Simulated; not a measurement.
## Single-point calculation of Al23O36 (charge −2) (part 2 of 2)

Al23O36 (defect cell, 59 atoms in the cell, total charge −2); DFT PBE, scalar-relativistic, plane waves, PAW, spin-polarised; cutoff 420 eV, 2×2×1 k-mesh, Gaussian smearing of 0.05 eV, collinear spins. The structure derives from a Materials Project entry.

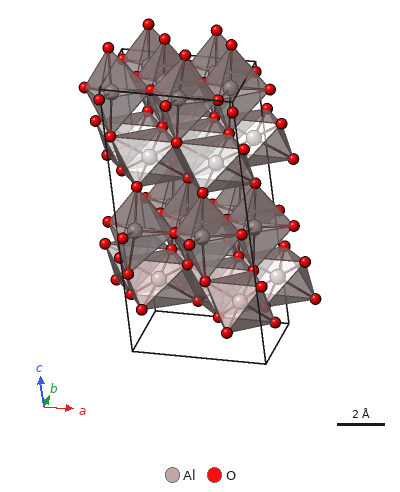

Figure 1. The input geometry (polyhedral view of the cell of the calculation, seen at an oblique angle; polyhedra are completed across the faces of the cell). An atom can appear more than once, as a periodic image.

## The program's output, continued
```
--- Forces (eV/Å), atoms counted from 1 ---
  atom   1  Al     0.02481507    -0.02750181    -0.07841995
  atom   2  Al    -0.67687531     0.80259675    -0.10469334
  atom   3  Al     0.09256771    -0.06647487     0.12825468
  atom   4  Al    -0.98427478     0.14980804    -0.11783888
  atom   5  Al     0.05798039    -0.01696912     0.01374480
  atom   6  Al     0.59863187    -0.92671882    -0.12261453
  atom   7  Al    -0.07872326     0.12929587     0.11663450
  atom   8  Al     1.10667620    -0.04091131    -0.09441878
  atom   9  Al    -0.13357862     0.00317785     0.05251418
  atom  10  Al     0.05544211     0.00595742     0.04013776
  atom  11  Al     0.00354810    -0.03588783     0.02971201
  atom  12  Al     0.16654478     0.07282511    -1.66353857
  atom  13  Al     0.03049203    -0.18709868    -1.69957986
  atom  14  Al     0.08993346    -0.04083521    -1.54225304
  atom  15  Al     0.03894359    -0.32117941     1.65060038
  atom  16  Al    -0.09916486     0.04278291    -0.84300451
  atom  17  Al     0.32595258     0.13595139     1.69827249
  atom  18  Al    -0.01533112     0.02981144    -0.84505524
  atom  19  Al    -0.37047796    -0.06500072     0.78159837
  atom  20  Al    -0.08924013     0.04000450    -0.87660431
  atom  21  Al     0.07644450     0.23555814     0.80864362
  atom  22  Al    -0.20862892     0.13170145     1.72386939
  atom  23  Al     0.10225878    -0.05999354     0.99661364
  atom  24  O      0.03373721    -0.01947757     0.76399337
  atom  25  O      0.20995282    -0.11727051     0.69607536
  atom  26  O      0.01992661    -0.27220097     0.57922743
  atom  27  O      0.23291269    -0.09889120    -0.90228452
  atom  28  O      0.22650758     0.12845532     0.59996028
  atom  29  O      0.13657468    -0.09813775    -0.68053191
  atom  30  O     -0.23884204     0.06507725     0.53311002
  atom  31  O     -0.30340212     0.17681957    -0.75880212
  atom  32  O     -0.16921519     0.17265969     0.54082473
  atom  33  O      0.02797307     0.00589579    -0.41647026
  atom  34  O     -0.13643408    -0.04133022    -0.63808483
  atom  35  O     -0.03582795     0.14273133    -0.64712799
  atom  36  O     -0.06334668     0.00643856     0.24999846
  atom  37  O     -0.05037942     0.04063024     0.27576893
  atom  38  O     -0.01752462     0.00989106     0.23890847
  atom  39  O      0.17057484     0.34978626    -0.45164641
  atom  40  O     -0.01115817     0.00198844     0.27833455
  atom  41  O     -0.24188234    -0.30243485    -0.44738591
  atom  42  O      0.08856774    -0.03630431     0.18802800
  atom  43  O      0.23747778     0.04634703    -0.20454025
  atom  44  O      0.04148036    -0.04331802     0.24814728
  atom  45  O      0.02228973    -0.17060199    -0.36741691
  atom  46  O     -0.10521315     0.04898211    -0.54288540
  atom  47  O     -0.26886410     0.16525759    -0.65601277
  atom  48  O     -0.28051667    -0.16620486     0.51295470
  atom  49  O     -0.01523907     0.31328232     0.51744379
  atom  50  O      0.34344790    -0.20681094     0.70564343
  atom  51  O     -0.04465162     0.08991784    -0.29625714
  atom  52  O      0.29655645    -0.15773710     0.65403897
  atom  53  O     -0.11149219    -0.00183315    -0.30594654
  atom  54  O     -0.15551795    -0.03223517     0.28096347
  atom  55  O      0.13649250    -0.00365112    -0.30468308
  atom  56  O     -0.09891440     0.13820195     0.47684463
  atom  57  O     -0.02854166    -0.08975367    -0.25536780
  atom  58  O      0.03147344    -0.03221299    -0.28302226
  atom  59  O      0.00678865    -0.00267534    -0.23411630
  max |Σ_I F_I| component: 2.93e-4 eV/Å
--- Band table (eV; the first three rows and the last of 8) ---
  k-point 0 ↑: bands = ["-12.6246", "-12.2804", "-11.7023", "-11.6603", "-11.5212", "-11.4955", "-11.4314", "-11.3048", "-11.2571", "-11.2353", "-11.1998", "-11.1607", "-11.0252", "-10.8011", "-10.7756", "-10.5443", "-10.5103", "-10.4772", "-10.2779", "-10.0393", "-9.9624", "-9.9458", "-9.9184", "-9.8686", "-9.7804", "-9.4743", "-9.4216", "-9.2039", "-9.1794", "-8.8729", "-8.4012", "-8.3465", "-8.3071", "-8.0977", "-8.0949", "-8.0074", "-0.1397", "-0.0060", "0.1864", "0.2830",
      "0.3088", "0.3818", "0.4019", "0.4407", "0.6925", "0.7566", "0.9118", "1.1239", "1.1404", "1.1568", "1.5222", "1.5488", "1.6215", "1.7149", "1.7665", "2.0362", "2.0600", "2.1188", "2.1739", "2.3541", "2.3836", "2.4675", "2.5569", "2.6938", "2.7299", "2.7822", "2.8201", "2.8564", "2.8670", "2.8878", "2.9221", "2.9343", "2.9870", "3.0316", "3.0707", "3.1019", "3.1776", "3.3081", "3.3596", "3.3921",
      "3.4074", "3.4749", "3.4883", "3.5015", "3.6334", "3.7594", "3.9147", "4.0673", "4.0876", "4.2173", "4.2507", "4.2797", "4.3208", "4.4027", "4.4972", "4.6781", "4.8216", "4.8613", "4.8851", "4.8911", "4.9030", "5.0581", "5.1411", "5.1976", "5.2565", "5.3130", "5.3541", "5.3976", "5.4066", "5.4771", "5.5275", "5.5543", "5.5779", "5.6097", "5.6555", "5.7080", "5.7355", "5.7416", "5.8116", "5.8791",
      "5.9366", "6.0552", "6.1206", "6.2835", "6.3259", "6.4181", "6.4858", "6.5198", "6.5755", "6.6498", "6.6727", "6.7170", "6.7390", "6.8055", "6.8687", "6.9566", "7.0087", "7.0481", "7.4244", "7.6235", "7.8914", "7.9900", "8.0153", "8.1840", "11.6787", "13.1596", "13.9667", "14.0521", "14.0765", "14.1056", "14.3175", "14.3302", "14.3891", "14.5948", "14.7348", "14.7967", "14.8479", "14.9429", "15.1964", "15.2098",
      "15.4031", "15.5769", "15.9141", "16.0175", "16.0684", "16.1372", "16.3365", "16.3912", "16.6462", "16.7962", "16.8489", "17.0676", "17.3937", "17.4509", "17.6688", "17.7628", "17.9574", "18.1140", "18.1452", "18.4553", "18.6117", "18.6504", "18.7391", "18.8282", "18.8808", "18.9399", "19.1164", "19.2124", "19.2820", "19.3510", "19.4254", "19.5426", "19.6076", "19.6369", "19.7133", "19.7411", "19.7952", "19.9048", "19.9556", "19.9694",
      "19.9951", "20.0500", "20.0912", "20.1445"]
  k-point 1 ↑: bands = ["-12.3794", "-12.3111", "-12.0978", "-11.9810", "-11.3502", "-11.2945", "-11.2710", "-11.2525", "-11.2342", "-11.2240", "-11.1885", "-11.1371", "-11.1216", "-11.0236", "-10.5467", "-10.5145", "-10.4907", "-10.4656", "-10.2427", "-10.0345", "-10.0315", "-9.9468", "-9.9391", "-9.8903", "-9.7816", "-9.6657", "-9.3343", "-9.2364", "-9.0424", "-8.8850", "-8.3843", "-8.3737", "-8.3044", "-8.1267", "-8.0898", "-8.0020", "-0.1688", "-0.1294", "-0.0010", "0.0043",
      "0.2138", "0.2686", "0.3103", "0.4426", "0.9111", "0.9480", "1.1363", "1.1416", "1.1985", "1.3317", "1.6587", "1.7048", "1.7722", "1.8085", "1.8494", "1.9490", "2.1310", "2.1529", "2.1899", "2.2406", "2.2782", "2.3688", "2.4920", "2.5909", "2.6607", "2.6803", "2.6998", "2.7305", "2.7936", "2.8153", "2.8634", "3.0297", "3.0800", "3.1259", "3.1784", "3.2238", "3.2516", "3.2627", "3.3826", "3.3886",
      "3.4209", "3.4686", "3.6948", "3.7849", "3.9187", "3.9702", "4.0031", "4.0458", "4.0772", "4.1192", "4.2714", "4.2804", "4.3161", "4.3942", "4.4467", "4.5358", "4.5789", "4.6308", "4.6656", "4.7669", "4.9817", "5.0131", "5.0572", "5.1049", "5.1630", "5.2994", "5.3335", "5.3559", "5.4365", "5.4634", "5.5255", "5.5448", "5.5659", "5.6100", "5.6714", "5.6846", "5.7139", "5.7406", "5.7841", "5.8450",
      "5.9293", "6.1342", "6.2295", "6.2680", "6.3279", "6.3999", "6.4342", "6.4845", "6.5448", "6.6660", "6.6836", "6.7051", "6.7853", "6.8283", "6.8657", "6.9870", "7.0804", "7.2733", "7.3018", "7.3922", "7.8976", "7.9472", "7.9742", "8.2187", "12.9025", "12.9673", "13.6313", "13.6616", "14.0282", "14.0965", "14.2788", "14.3102", "14.6074", "14.7334", "14.7526", "14.7903", "14.8581", "14.9573", "15.3855", "15.4197",
      "15.5495", "15.6132", "15.7877", "15.8832", "15.9293", "16.0451", "16.1580", "16.3486", "16.7549", "16.7817", "16.9410", "17.0096", "17.3488", "17.4413", "17.6243", "17.6759", "17.8220", "18.0709", "18.2904", "18.5179", "18.6990", "18.7272", "18.8250", "18.9077", "18.9322", "18.9802", "19.0099", "19.0533", "19.1118", "19.1896", "19.3051", "19.4147", "19.4509", "19.5929", "19.6888", "19.7477", "19.8213", "19.8439", "19.9568", "19.9844",
      "20.0437", "20.1563", "20.2228", "20.2784"]
  k-point 2 ↑: bands = ["-12.1665", "-12.1397", "-11.8998", "-11.8849", "-11.5527", "-11.5150", "-11.4032", "-11.3795", "-11.2809", "-11.2371", "-11.1704", "-11.1540", "-11.0983", "-11.0921", "-10.7105", "-10.6951", "-10.5283", "-10.4938", "-10.0777", "-9.9747", "-9.9517", "-9.9240", "-9.8767", "-9.8660", "-9.7992", "-9.7261", "-9.3485", "-9.3027", "-8.9435", "-8.8714", "-8.3960", "-8.3840", "-8.3293", "-8.2951", "-7.9633", "-7.9324", "0.4212", "0.4832", "0.4978", "0.5151",
      "0.5295", "0.5699", "0.7096", "0.7493", "1.0423", "1.0701", "1.1041", "1.1652", "1.4840", "1.4945", "1.6893", "1.7180", "1.7733", "1.8080", "1.8771", "1.9123", "1.9335", "1.9630", "1.9831", "2.1014", "2.1740", "2.2088", "2.2926", "2.3485", "2.3759", "2.4467", "2.4960", "2.5529", "2.7704", "2.7888", "2.8316", "2.8684", "2.9048", "2.9997", "3.0378", "3.0458", "3.0831", "3.1261", "3.3196", "3.3585",
      "3.3810", "3.4621", "3.5502", "3.5982", "3.6327", "3.6586", "3.7302", "3.8397", "3.8934", "4.0287", "4.1093", "4.2150", "4.2556", "4.3360", "4.3630", "4.4731", "4.5835", "4.6662", "4.7164", "4.8212", "4.8790", "4.9072", "5.0258", "5.0872", "5.1517", "5.2144", "5.2586", "5.2821", "5.3445", "5.3723", "5.4189", "5.5032", "5.5359", "5.5686", "5.5816", "5.6051", "5.7129", "5.7621", "5.8330", "5.9316",
      "6.0397", "6.1265", "6.1847", "6.2299", "6.2873", "6.3310", "6.4130", "6.4816", "6.5474", "6.6561", "6.7430", "6.8026", "6.8141", "6.8430", "6.9905", "7.0665", "7.1113", "7.1511", "7.2143", "7.4188", "7.6422", "7.6831", "8.2196", "8.2454", "13.5184", "13.5530", "13.9364", "13.9975", "14.5698", "14.6061", "14.7252", "14.8007", "14.9722", "15.0148", "15.0252", "15.0815", "15.1119", "15.2876", "15.8036", "15.8719",
      "16.0207", "16.1024", "16.3782", "16.4174", "16.4452", "16.6205", "16.9740", "17.0265", "17.3229", "17.3478", "17.3625", "17.4067", "17.4729", "17.5395", "17.7410", "17.7783", "17.8729", "18.0209", "18.2317", "18.2963", "18.3527", "18.4328", "18.5236", "18.6259", "18.6397", "18.7557", "18.8076", "18.8109", "18.8574", "18.9416", "18.9983", "19.1800", "19.2244", "19.2989", "19.4280", "19.4458", "19.4871", "19.5430", "19.6716", "19.7393",
      "19.8040", "19.9261", "19.9668", "19.9891"]
  k-point 3 ↓: bands = ["-12.0600", "-12.0118", "-11.8372", "-11.8108", "-11.7988", "-11.7479", "-11.6132", "-11.5622", "-11.1280", "-11.0857", "-11.0707", "-11.0389", "-11.0069", "-10.9752", "-10.8920", "-10.8285", "-10.3679", "-10.3428", "-10.0895", "-10.0650", "-10.0052", "-9.8981", "-9.8863", "-9.8417", "-9.7890", "-9.7205", "-9.4601", "-9.0815", "-8.9095", "-8.8825", "-8.2602", "-8.1896", "-8.0982", "-8.0507", "-7.8296", "-7.6892", "0.3834", "0.4315", "0.4639", "0.5364",
      "0.6556", "0.7188", "0.8930", "0.9131", "0.9419", "0.9811", "1.0159", "1.0803", "1.3564", "1.4009", "1.4529", "1.5094", "1.7816", "1.7960", "1.8413", "1.8782", "1.9788", "2.0352", "2.0836", "2.1061", "2.1175", "2.1794", "2.1885", "2.2957", "2.5222", "2.6127", "2.6396", "2.6895", "2.7880", "2.8072", "2.9018", "2.9499", "2.9754", "3.0091", "3.0516", "3.0732", "3.0914", "3.1185", "3.1806", "3.3266",
      "3.3584", "3.4380", "3.4787", "3.6428", "3.7826", "3.8374", "3.8503", "3.9746", "4.0308", "4.0759", "4.1234", "4.1872", "4.2801", "4.3064", "4.4035", "4.4158", "4.4576", "4.5279", "4.5753", "4.7010", "4.7479", "4.8994", "5.0450", "5.1179", "5.1966", "5.2786", "5.2939", "5.3556", "5.4100", "5.4560", "5.4760", "5.4936", "5.6171", "5.6313", "5.6484", "5.6796", "5.7034", "5.7509", "5.9654", "6.0691",
      "6.0962", "6.1417", "6.2625", "6.3029", "6.3434", "6.3843", "6.4873", "6.5543", "6.6145", "6.6787", "6.7541", "6.8366", "6.9048", "6.9893", "7.0219", "7.1137", "7.1385", "7.2635", "7.3978", "7.6050", "7.9286", "7.9871", "8.6748", "8.7292", "13.7644", "13.8137", "14.0215", "14.0336", "14.1449", "14.1937", "14.3093", "14.4223", "15.0356", "15.0904", "15.1336", "15.2229", "15.2819", "15.3005", "15.3211", "15.4889",
      "16.1736", "16.2702", "16.3989", "16.4140", "16.5456", "16.6160", "16.7211", "16.7842", "16.9607", "17.1924", "17.3337", "17.4057", "17.4293", "17.6196", "17.6454", "17.8093", "17.8291", "18.1991", "18.3601", "18.3766", "18.4372", "18.4771", "18.5663", "18.6472", "18.7551", "18.8064", "18.8959", "18.9367", "18.9940", "19.0448", "19.1543", "19.3619", "19.4013", "19.4410", "19.5267", "19.5971", "19.6163", "19.6743", "19.7592", "19.7731",
      "19.8518", "19.8712", "19.9503", "20.0867"]
--- Löwdin populations: 59 sites ---
  site symbol       q [e]    m [muB]
     0     Al      1.7448    -0.0148
     1     Al      1.7610    -0.0051
     2     Al      1.7590    -0.0001
     3     Al      1.7586    -0.0049
     4     Al      1.7629    -0.0001
     5     Al      1.7628    -0.0055
     6     Al      1.7608    -0.0000
     7     Al      1.7597    -0.0050
     8     Al      1.7626    -0.0000
     9     Al      1.7635    -0.0001
    10     Al      1.7639    -0.0001
    11     Al      1.6847    -0.0028
    12     Al      1.6848    -0.0027
    13     Al      1.6853    -0.0005
    14     Al      1.6790    -0.0032
    15     Al      1.6889    -0.0003
    16     Al      1.6782    -0.0031
    17     Al      1.6764    -0.0004
    18     Al      1.6770    -0.0004
    19     Al      1.6817    -0.0002
    20     Al      1.6807    -0.0003
    21     Al      1.6821    -0.0010
    22     Al      1.6844    -0.0003
    23      O      6.8433     0.0069
    24      O      6.8605    -0.0003
    25      O      6.8599     0.0014
    26      O      6.8568     0.0030
    27      O      6.8607     0.0010
    28      O      6.8561     0.0018
    29      O      6.8592     0.0009
    30      O      6.8540     0.0048
    31      O      6.8599     0.0011
    32      O      6.8584    -0.0000
    33      O      6.8567     0.0003
    34      O      6.8562     0.0002
    35      O      6.7880     0.0002
    36      O      6.7874     0.0002
    37      O      6.7864     0.0004
    38      O      6.7382     0.2215
    39      O      6.7878     0.0000
    40      O      6.7357     0.2268
    41      O      6.7859     0.0000
    42      O      6.7913     0.0069
    43      O      6.7862     0.0002
    44      O      6.7937     0.0033
    45      O      6.7984     0.0835
    46      O      6.7967     0.0003
    47      O      6.7448     0.2174
    48      O      6.7442     0.2171
    49      O      6.8198     0.0487
    50      O      6.8025     0.0002
    51      O      6.8059     0.0018
    52      O      6.8006     0.0001
    53      O      6.8030     0.0042
    54      O      6.8010     0.0002
    55      O      6.8026     0.0038
    56      O      6.7989     0.0004
    57      O      6.8003    -0.0000
    58      O      6.7992     0.0001
  spilling = 0.007934 (of n_electrons = 287.000000)
--- Bader charges: 59 sites ---
  site symbol  charge [e]  shift [e]    m [muB]
     0     Al      2.5393     0.0017    -0.0036
     1     Al      2.5314     0.0016    -0.0011
     2     Al      2.5256     0.0015     0.0000
     3     Al      2.5315     0.0015    -0.0011
     4     Al      2.5264     0.0015     0.0000
     5     Al      2.5315     0.0016    -0.0012
     6     Al      2.5250     0.0015     0.0000
     7     Al      2.5309     0.0015    -0.0011
     8     Al      2.5229     0.0015     0.0000
     9     Al      2.5259     0.0015     0.0000
    10     Al      2.5236     0.0015     0.0000
    11     Al      2.5418     0.0025    -0.0004
    12     Al      2.5415     0.0025    -0.0004
    13     Al      2.5411     0.0024     0.0000
    14     Al      2.5427     0.0025    -0.0004
    15     Al      2.5418     0.0026    -0.0001
    16     Al      2.5426     0.0026    -0.0004
    17     Al      2.5430     0.0025     0.0000
    18     Al      2.5417     0.0026     0.0000
    19     Al      2.5425     0.0026     0.0000
    20     Al      2.5421     0.0025     0.0000
    21     Al      2.5416     0.0025     0.0000
    22     Al      2.5417     0.0024    -0.0001
    23      O     -1.7045     0.0020     0.0077
    24      O     -1.7149     0.0021    -0.0006
    25      O     -1.7169     0.0021     0.0013
    26      O     -1.7134     0.0021     0.0036
    27      O     -1.7176     0.0021     0.0009
    28      O     -1.7138     0.0021     0.0018
    29      O     -1.7151     0.0021     0.0007
    30      O     -1.7137     0.0020     0.0049
    31      O     -1.7154     0.0021     0.0009
    32      O     -1.7178     0.0021    -0.0001
    33      O     -1.7151     0.0020     0.0001
    34      O     -1.7151     0.0020     0.0000
    35      O     -1.6984     0.0010     0.0002
    36      O     -1.6979     0.0010     0.0002
    37      O     -1.6931     0.0009     0.0004
    38      O     -1.5009     0.0009     0.2117
    39      O     -1.6958     0.0010     0.0000
    40      O     -1.4950     0.0009     0.2168
    41      O     -1.6941     0.0010     0.0000
    42      O     -1.6967     0.0009     0.0063
    43      O     -1.6972     0.0010     0.0002
    44      O     -1.6931     0.0009     0.0026
    45      O     -1.5981     0.0009     0.0800
    46      O     -1.6878     0.0009    -0.0008
    47      O     -1.5008     0.0010     0.2082
    48      O     -1.4991     0.0009     0.2078
    49      O     -1.6232     0.0010     0.0467
    50      O     -1.7002     0.0010     0.0002
    51      O     -1.6918     0.0008     0.0006
    52      O     -1.7000     0.0009     0.0001
    53      O     -1.6986     0.0010     0.0036
    54      O     -1.6944     0.0010     0.0001
    55      O     -1.6944     0.0009     0.0032
    56      O     -1.6968     0.0009     0.0004
    57      O     -1.6981     0.0010     0.0000
    58      O     -1.6992     0.0010     0.0001
  estimated error of the sums over rays = 4.5e-4 e
```

## Results in brief

```json
{"quantity": "outcome", "value": "converged"}
{"quantity": "electrons treated", "value": "287"}
{"quantity": "free energy", "value": "−32847.4494 eV"}
{"quantity": "Fermi energy", "value": "8.695 eV"}
{"quantity": "gap on the k-point mesh", "value": "0.05 eV"}
{"quantity": "net moment of the cell", "value": "1.00 μB"}
{"quantity": "integrated absolute moment", "value": "1.09 μB"}
{"quantity": "largest force (length of the vector)", "value": "1.741 eV/Å"}
{"quantity": "hardware", "value": "4 threads of Intel Xeon @ 2.90GHz (Ice Lake), 32 GiB of memory available, shared host"}
{"quantity": "wall time", "value": "3.2 min (CPU time 13 min)"}
{"quantity": "peak memory", "value": "2.4 GiB"}
```

## Notes

The cell is charged and computed with a neutralising background, so its energy and pressure depend on the cell and aren't those of a real crystal. The mesh needn't hold the band edges, so the true gap of this method can differ. The k-point mesh may be coarse for a cell of this size, so the results may not be converged.
